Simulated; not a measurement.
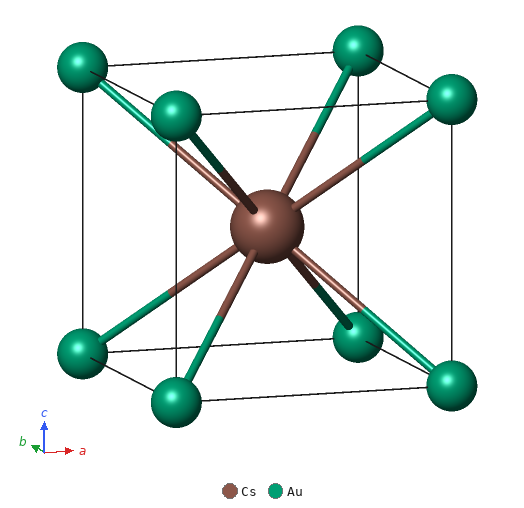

View slightly off an axis, drawn as a ball-and-stick model. One conventional unit cell is framed, with atoms on its boundary repeated. Cell: a = 4.31 Å, b = 4.31 Å, c = 4.31 Å, α = 90.00°, β = 90.00°, γ = 90.00°.

Note that this is a structure as deposited in the Crystallography Open Database, scaled to 103.4 % of the listed volume, and that it hasn't been relaxed. An electronic-structure calculation with the program was run on it.

### Explain the picture.

The formula is CsAu. Space group Pm-3m (No. 221), lattice primitive cubic. Type of structure: caesium chloride (CsCl, B2) type. Atoms per cell: 2 (1 Cs, 1 Au). About every Cs there are eight Au in a cubic arrangement at about 3.7 Å. Each Au atom is coordinated by eight Cs in a cubic arrangement at about 3.7 Å. The bonds build a three-dimensional framework.

Theory: DFT, PAW plane waves, LDA. Numerical settings: a basis cut at 420 eV, a 6×6×6 mesh of k-points, Gaussian smearing of 0.015 eV, no spin polarisation.

### Does it come out as a metal, or with a gap?

A semiconductor at this level, with a gap of 0.94 eV on the k-mesh.

### How charged are the atoms, by the Bader scheme?

Cs +0.74 e; Au -0.74 e.

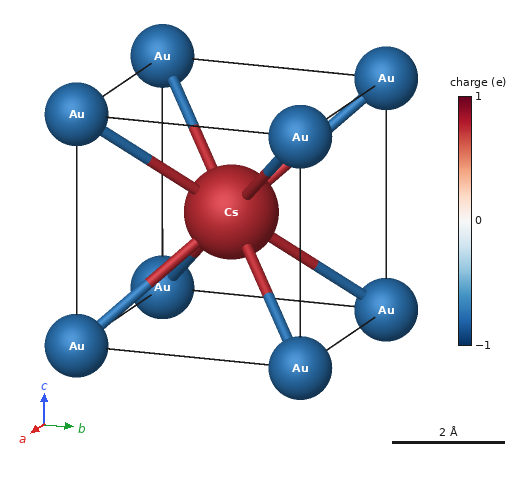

The atoms coloured by those charges. The run's cell of 2 atoms is drawn.

### Is this an equilibrium geometry for the method given?

No. All forces vanish to within 0.01 eV/Å. The pressure is -2.4 GPa, so the cell would contract.

The run behind this (2 atoms in its input) took 12 s (wall time) on one thread (processor not recorded). The program was a development build.
